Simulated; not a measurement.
A periodic structure is given below.

```
K Br
1.0
     4.65630    0.00000    0.00000
     0.00000    4.65630    0.00000
     0.00000    0.00000    6.32160
K Br
2 2
Direct
  0.00000 0.00000 0.00000
  0.50000 0.50000 0.50000
  0.00000 0.00000 0.50000
  0.50000 0.50000 0.00000
```

Q: What does this file describe?

A: The material is KBr. Space group I4/mmm (No. 139), lattice body-centred tetragonal. In the cell are 2 K, 2 Br, which makes 2 formula units. K is coordinated by six Br in an octahedral arrangement at 3.16 to 3.29 Å. Each Br atom is coordinated by six K in an octahedral arrangement at 3.16 to 3.29 Å. The bonds build a three-dimensional framework.

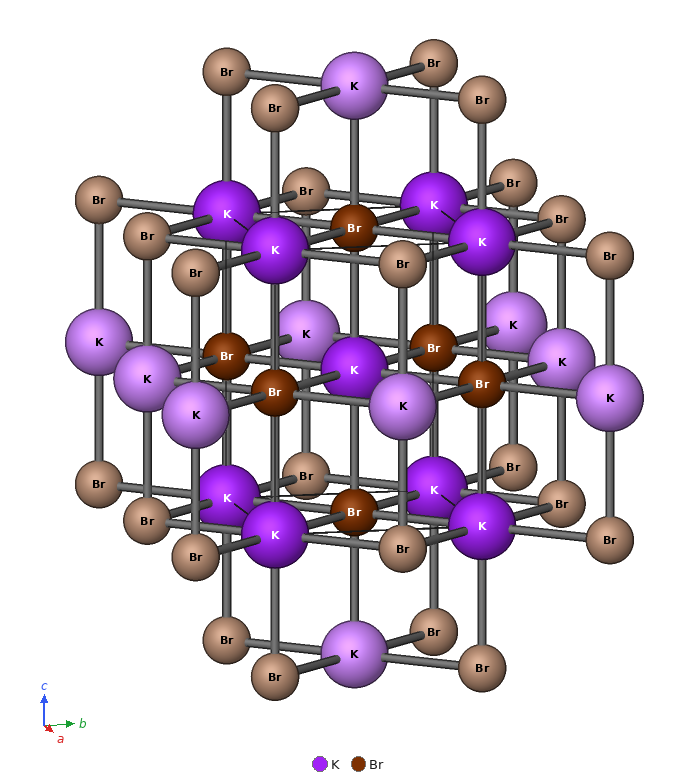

Shown here is a ball-and-stick view of the crystal, taken slightly off an axis. The lines enclose the conventional unit cell; boundary atoms appear with their images. Neighbours across the faces are drawn wherever a bond reaches them, in fainter colours. Colours: potassium purple, bromine brown.

Starting structure: a structure as deposited in the Crystallography Open Database. The cell was then strained or its atoms displaced on purpose. A calculation with the program used it as input.

Cost: the PBEsol single point behind this (2 atoms in its input) took 1.6 s on one thread (processor not recorded). The program was a development build.
